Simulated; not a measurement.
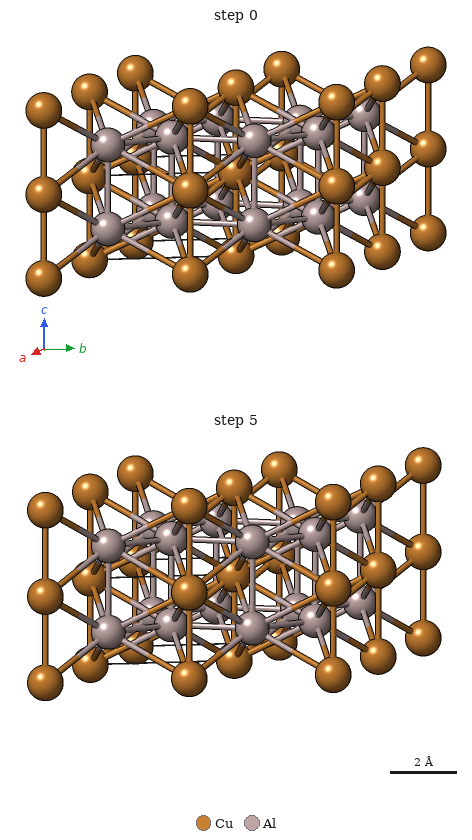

The structure of a crystal of Al2Cu (a generated structure, set up in P6/mmm) before (top) and after (bottom) a relaxation, at one scale.

Style: ball-and-stick. Shown: the cell of the calculation, repeated 2 × 2 × 2 with one cell outlined, slightly off an axis.

Case: Ag → Cu, B → Al on all its sites, cell and atoms relaxed.

These are results of DFT PBE, scalar-relativistic, plane waves, PAW, not measurements. Set-up: plane-wave cutoff 420 eV; k-point mesh 12 × 12 × 16; occupations gaussian; smearing width 0.1 eV; no spin polarisation; cell and atoms relaxed; force threshold 0.01 eV/Å; at most 60 steps.

> Describe what moved and what it gained.

No atom moves by more than 0.005 Å relative to the cell. The volume changes by −0.7 %, with a = b 4.591 → 4.513 Å (−1.7 %), c 2.597 → 2.667 Å (+2.7 %). Near-neighbour distances that change, for instance: Cu–Cu 2.597 → 2.667 Å, Al–Al 2.597 → 2.667 Å, Al–Al 2.651 → 2.606 Å, Al–Cu 2.952 → 2.927 Å. The space group stays P6/mmm (No. 191). Over 4 accepted moves (5 points after the start) the energy falls by 5.5 meV per atom. All forces vanish by symmetry, so only the cell relaxes. The pressure goes from −0.23 to 0.00 GPa. At 1 point the geometry stayed and the basis and grid were re-selected for the new cell (energy shift of less than 0.05 meV per atom at most each time). The run took of the order of 40 core-seconds on a shared host.
